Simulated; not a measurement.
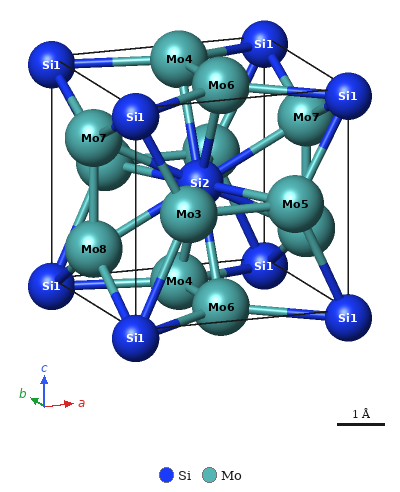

The structure as given in the input (ball-and-stick view of the cell of the calculation, seen slightly off an axis; atoms are numbered from 1 in the order of the input).

## Mo₃Si: one change and its effect

System: Mo₃Si (8 atoms in the cell).
Method of run 1: DFT PBE, scalar-relativistic, plane waves, PAW, no spin polarisation.

The structure derives from an entry of the Crystallography Open Database. Text and figures count atoms from 1; the logs count them from 0 in places.

## Input, run 1
```yaml
crystal:
  lattice:
    - [4.9064535172, 0.0, 0.0]
    - [0.0, 4.9064535172, 0.0]
    - [0.0, 0.0, 4.9064535172]
  atoms:
    - { symbol: Si, position: [0.0, 0.0, -0.0366863763] }
    - { symbol: Si, position: [0.5, 0.5, 0.5] }
    - { symbol: Mo, position: [0.25, 0.0, 0.5] }
    - { symbol: Mo, position: [0.5, 0.75, 0.0] }
    - { symbol: Mo, position: [0.75, 0.0, 0.5] }
    - { symbol: Mo, position: [0.5, 0.25, 0.0] }
    - { symbol: Mo, position: [0.0, 0.5, 0.75] }
    - { symbol: Mo, position: [0.0, 0.5, 0.25] }
basis:
  ecutwfc: 420
kpoints:
  mp_grid: { grid: [8, 8, 8] }
hamiltonian:
  xc: pbe
scf:
  occupations: { method: gaussian, width: 0.15 }
output:
  forces: true
  stress: true
  eigenvalues: true
```

Command:
```bash
dft run input.yaml --threads 2 --pin off --max-ram 5120MiB --backend cpu --events-out ev --progress --plain --runs-dir out
```

Hardware: 2 threads of AMD EPYC (Zen 3), 189 GiB of memory available, shared host.

## Output, shortened to warnings, some set-up lines, iterations and results (run 1)
```
Basis set: ecut = 420 eV, 2325 PW (Γ), exchange–correlation on 72×72×72 points (8 copies of the dense FFT grid, shifted against one another)
Symmetry: 4 space group operations
k-points: 125 of 512 (time reversal used)
Initial density: superposition of atomic densities (neutral atoms: chi_scale 0, normalization atom), corrected by the library's trained network
[...]
SCF iter   1: F=—  HF=-31010.167050 eV  |F-HF|=—  |Δ(HF+E_count)|=         —  Δρ=4.86e-3  dr2=1.60e-2  ethr=1.77e-3  ⟨swp⟩=5.2  Hψ=23663  notcnv=0
SCF iter   2: F=—  HF=-31010.166854 eV  |F-HF|=—  |Δ(HF+E_count)|=   1.95e-4  Δρ=2.70e-3  dr2=4.93e-3  ethr=1.73e-5  ⟨swp⟩=1.9  Hψ=8915  notcnv=0
SCF iter   3: F=—  HF=-31010.166373 eV  |F-HF|=—  |Δ(HF+E_count)|=   4.82e-4  Δρ=3.36e-4  dr2=6.02e-5  ethr=5.36e-6  ⟨swp⟩=2.7  Hψ=11706  notcnv=0
SCF iter   4: F=—  HF=-31010.166366 eV  |F-HF|=—  |Δ(HF+E_count)|=   6.71e-6  Δρ=6.20e-5  dr2=3.16e-6  ethr=6.54e-8  ⟨swp⟩=2.1  Hψ=12189  notcnv=0
SCF iter   5: F=-31010.166366 eV  HF=-31010.166366 eV  |F-HF|=2.28e-9  |Δ(HF+E_count)|=   1.58e-7  Δρ=1.20e-5  dr2=8.75e-8  ethr=3.44e-9  ⟨swp⟩=2.2  Hψ=9988  notcnv=0
SCF iter   6: F=-31010.166366 eV  HF=-31010.166366 eV  |F-HF|=1.75e-10  |Δ(HF+E_count)|=   1.19e-8  Δρ=1.95e-6  dr2=2.41e-9  ethr=9.51e-11  ⟨swp⟩=6.5  Hψ=25717  notcnv=0
SCF 1 converged in 6 iterations: F = -31010.166366 eV  dr2 = 2.41e-9
SCF converged after 6 iterations
Free energy (F): -31010.166366 eV
Harris-Foulkes:  -31010.166366 eV  (|F-HF|=1.75e-10)
Internal energy: -31010.117053 eV  (E = F + TS)
E sigma→0 (E₀):  -31010.141709 eV
Entropy (-TS):   -0.049313 eV (-6.164 meV/atom)
Fermi energy:    19.503390 eV
--- Per-component energies (eV) ---
  E_band       = -364.958885
  E_kinetic    = 2743.363445
  E_local      = -5567.746376  (includes V_loc(G=0)·N_el)
  E_nonlocal   = 908.333280
  E_hartree    = 1948.956665
  E_xc         = -1217.350696
  E_vxc        = -1475.936074  (∫ρ·V_xc dr)
  E_paw        = -20234.809309  (= ΣΔE_a)
  E_vpaw       = -870.887005  (= ΣTr[D̂ρ^β])
  E_aug_tail   = 0.000306  (compensation charges beyond the density's cutoff)
  E_ewald      = -9590.864368
  E_smearing   = -0.049313  (= −TS)
  E_closure    = 0.000000  (closes the sum)
  Σ components = -31010.166366   (vs F -31010.166366, Δ=0.00e0)
--- Forces (eV/Å), atoms counted from 1 ---
  atom   1  Si     0.00000000     0.00000000     1.73475090
  atom   2  Si     0.00000000     0.00000000    -0.11236982
  atom   3  Mo     0.12493742     0.00000000    -0.68200227
  atom   4  Mo     0.00000000     0.00124886    -0.01493688
  atom   5  Mo    -0.12493742     0.00000000    -0.68200227
  atom   6  Mo     0.00000000    -0.00124886    -0.01493688
  atom   7  Mo     0.00000000     0.00000000    -0.11914766
  atom   8  Mo     0.00000000     0.00000000    -0.10936414
  max |Σ_I F_I| component: 9.01e-6 eV/Å
--- Stress (GPa, compression-positive) ---
        0.387513       0.000000       0.000000
        0.000000       0.348229       0.000000
        0.000000       0.000000       1.405900
  P = ⅓ Tr σ = 0.7139 GPa (7.139 kbar)
```

Run 2 used a changed input.

## The two runs side by side

```tsv
quantity	run 1	run 2
outcome	converged	converged
free energy per atom (eV)	−3876.2708	−3876.2347
energy per atom, smearing taken to zero (eV)	−3876.2677	−3876.2316
gap on the mesh (eV)	0.00	0.00
pressure (GPa)	0.71	1.97
largest force (eV/Å)	1.735	3.118
SCF iterations	6	6
irreducible k-points	125	125
plane waves at Γ	2325	2325
wall time (shared host)	78 s	69 s
```

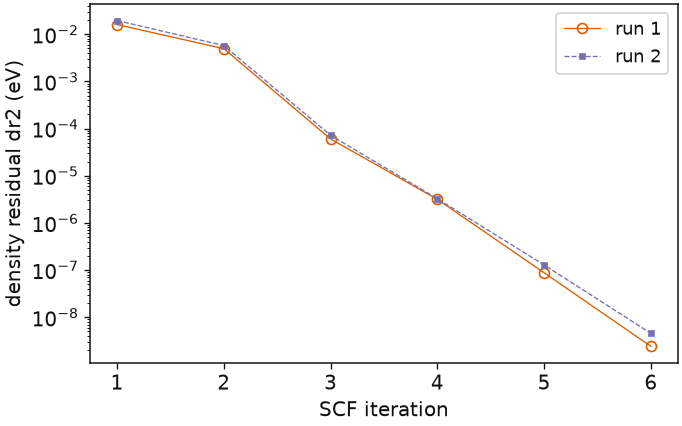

Convergence of the two runs: density residual dr2 against the SCF iteration. Run 1 takes 6 iterations in all, and run 2 takes 6.

What was changed in the input?

The change (lines with − go, lines with + come):
```diff
-    - { symbol: Si, position: [0.0, 0.0, -0.0366863763] }
+    - { symbol: Si, position: [0.0, 0.0, -0.0611439605] }
```

With the same functional and potentials, run 2 lies 36.1 meV per atom higher. The pressure goes from 0.71 to 1.97 GPa. The largest force goes from 1.735 to 3.118 eV/Å. The number of SCF iterations is the same.

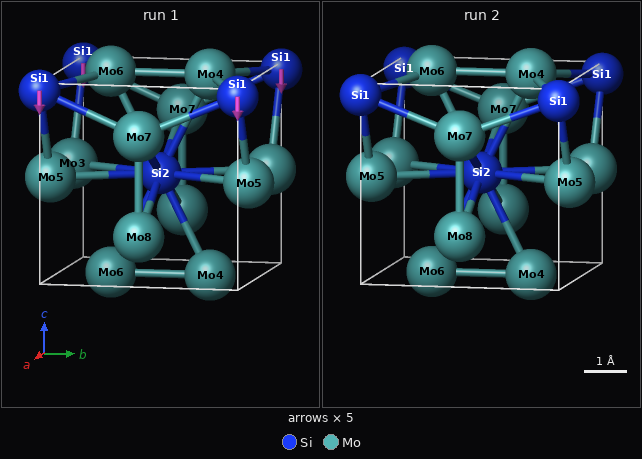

The two input geometries at one scale (ball-and-stick view of the cell of the calculation, seen slightly off an axis). The pink arrows on the first give the shifts of the atoms relative to the cell, magnified 5 times. The largest move is that of Si1, 0.12 Å. Mo stays in place. The cell stays as it was. Among the contacts that change: Si1–Mo3 2.905 → 3.014 Å, Si1–Mo8 2.828 → 2.889 Å, Si1–Mo7 2.667 → 2.622 Å, Si1–Mo4 2.749 → 2.759 Å.

## Output, shortened to warnings, some set-up lines, iterations and results (run 2)
```
Basis set: ecut = 420 eV, 2325 PW (Γ), exchange–correlation on 72×72×72 points (8 copies of the dense FFT grid, shifted against one another)
Symmetry: 4 space group operations
k-points: 125 of 512 (time reversal used)
Initial density: superposition of atomic densities (neutral atoms: chi_scale 0, normalization atom), corrected by the library's trained network
[...]
SCF iter   1: F=—  HF=-31009.879000 eV  |F-HF|=—  |Δ(HF+E_count)|=         —  Δρ=5.02e-3  dr2=1.95e-2  ethr=1.77e-3  ⟨swp⟩=5.2  Hψ=23703  notcnv=0
SCF iter   2: F=—  HF=-31009.878454 eV  |F-HF|=—  |Δ(HF+E_count)|=   5.46e-4  Δρ=2.77e-3  dr2=5.74e-3  ethr=2.11e-5  ⟨swp⟩=1.9  Hψ=8701  notcnv=0
SCF iter   3: F=—  HF=-31009.877921 eV  |F-HF|=—  |Δ(HF+E_count)|=   5.33e-4  Δρ=3.49e-4  dr2=7.19e-5  ethr=6.24e-6  ⟨swp⟩=2.6  Hψ=11044  notcnv=0
SCF iter   4: F=—  HF=-31009.877913 eV  |F-HF|=—  |Δ(HF+E_count)|=   7.46e-6  Δρ=6.14e-5  dr2=3.25e-6  ethr=7.82e-8  ⟨swp⟩=2.3  Hψ=11509  notcnv=0
SCF iter   5: F=—  HF=-31009.877913 eV  |F-HF|=—  |Δ(HF+E_count)|=   1.11e-7  Δρ=1.31e-5  dr2=1.28e-7  ethr=3.53e-9  ⟨swp⟩=2.4  Hψ=11035  notcnv=0
SCF iter   6: F=-31009.877913 eV  HF=-31009.877913 eV  |F-HF|=1.08e-9  |Δ(HF+E_count)|=   7.20e-9  Δρ=2.22e-6  dr2=4.55e-9  ethr=1.09e-10  ⟨swp⟩=8.4  Hψ=25450  notcnv=0
SCF 1 converged in 6 iterations: F = -31009.877913 eV  dr2 = 4.55e-9
SCF converged after 6 iterations
Free energy (F): -31009.877913 eV
Harris-Foulkes:  -31009.877913 eV  (|F-HF|=1.08e-9)
Internal energy: -31009.827067 eV  (E = F + TS)
E sigma→0 (E₀):  -31009.852490 eV
Entropy (-TS):   -0.050846 eV (-6.356 meV/atom)
Fermi energy:    19.493991 eV
--- Per-component energies (eV) ---
  E_band       = -365.638618
  E_kinetic    = 2744.510893
  E_local      = -5578.270545  (includes V_loc(G=0)·N_el)
  E_nonlocal   = 908.870348
  E_hartree    = 1953.339256
  E_xc         = -1217.665631
  E_vxc        = -1476.339098  (∫ρ·V_xc dr)
  E_paw        = -20234.970013  (= ΣΔE_a)
  E_vpaw       = -871.089753  (= ΣTr[D̂ρ^β])
  E_aug_tail   = 0.000313  (compensation charges beyond the density's cutoff)
  E_ewald      = -9585.641689
  E_smearing   = -0.050846  (= −TS)
  E_closure    = -0.000000  (closes the sum)
  Σ components = -31009.877913   (vs F -31009.877913, Δ=0.00e0)
--- Forces (eV/Å), atoms counted from 1 ---
  atom   1  Si     0.00000000     0.00000000     3.11769432
  atom   2  Si     0.00000000     0.00000000    -0.17986211
  atom   3  Mo     0.36221972     0.00000000    -1.26599106
  atom   4  Mo     0.00000000    -0.00060389    -0.02280722
  atom   5  Mo    -0.36221972     0.00000000    -1.26599106
  atom   6  Mo     0.00000000     0.00060389    -0.02280722
  atom   7  Mo     0.00000000     0.00000000    -0.19025356
  atom   8  Mo     0.00000000     0.00000000    -0.17000384
  max |Σ_I F_I| component: 2.18e-5 eV/Å
--- Stress (GPa, compression-positive) ---
        1.132220       0.000000       0.000000
        0.000000       0.908642       0.000000
        0.000000       0.000000       3.857832
  P = ⅓ Tr σ = 1.9662 GPa (19.662 kbar)
```
